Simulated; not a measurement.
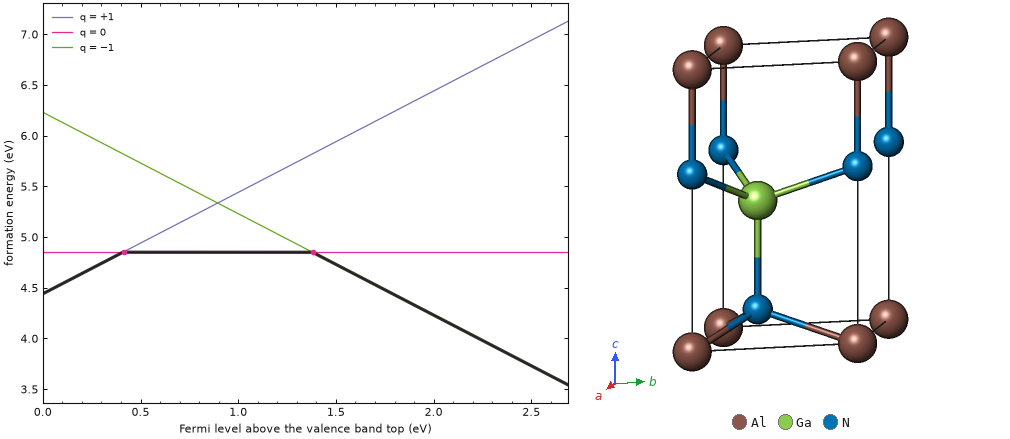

The plot gives the computed formation energy of each charge state against the Fermi level for substitution (removed Al, added Co) in AlGaN₂. The thick line follows the lowest charge state; the axis spans the host's computed gap. The cell is drawn beside the plot.

Cell as given: a = 3.172 Å, b = 3.172 Å, c = 5.143 Å, α = 90.00°, β = 90.00°, γ = 120.00°; 4 atoms.

How it was computed, with an electronic-structure code: charge states of a point defect in a periodic supercell, each relaxed, energies over the elements' standard states with the Fermi level at the host's valence band top, point-charge and potential alignment terms added, no band filling term, levels over that top; plane waves with PAW datasets; energies extrapolated to zero smearing. Level: PBE, allowed.

- host atoms in supercell: 36
- wave cutoff: 420 eV
- k mesh: 2×2×2
- occupations: Gaussian
- smearing width: 0.01 eV
- k shift: (0.5, 0.5, 0.5) (mesh steps)
- start displacement: 0 Å
- defect kind: substitution
- removed element: Al
- added element: Co
- defect place: (0, 0, 0.9993) (fraction of the host cell vector)
- host gap: 2.687 eV
- static dielectric xx yy zz: (9.31, 9.31, 10.51)

### At which Fermi levels does the stable charge change?

The stable charge changes at 0.41 eV (+1/0) and 1.38 eV (0/−1) above the valence band top.

### Which charge is stable in p-type, intrinsic and n-type conditions?

Of the charges run, the lowest is +1 at the valence band top, 0 at mid-gap and −1 at the conduction band bottom, 2.69 eV higher.

### What is the formation energy at mid-gap?

With the Fermi level at mid-gap the formation energy is 4.8 eV against the elements' standard states.

Keep in mind: another magnetic order may lie lower; charged cell in a neutralising background; coarse k mesh; narrow smearing for a metal; potential alignment in doubt; small supercell; symmetry that the supercell leaves at the site kept.

Wall-clock times with 36 atoms in the input: PBE single point, 8.2 s; PBE relaxation (3 runs), 84 to 99 s each. They ran on 4 threads of Arm Neoverse V1. Launch command: `dft run input.yaml --threads 4 --pin off --max-ram 6144MiB --backend cpu --events-out ev --progress --plain --runs-dir out`. This isn't a like-for-like benchmark. The machines were shared with other jobs. The program was a development build.
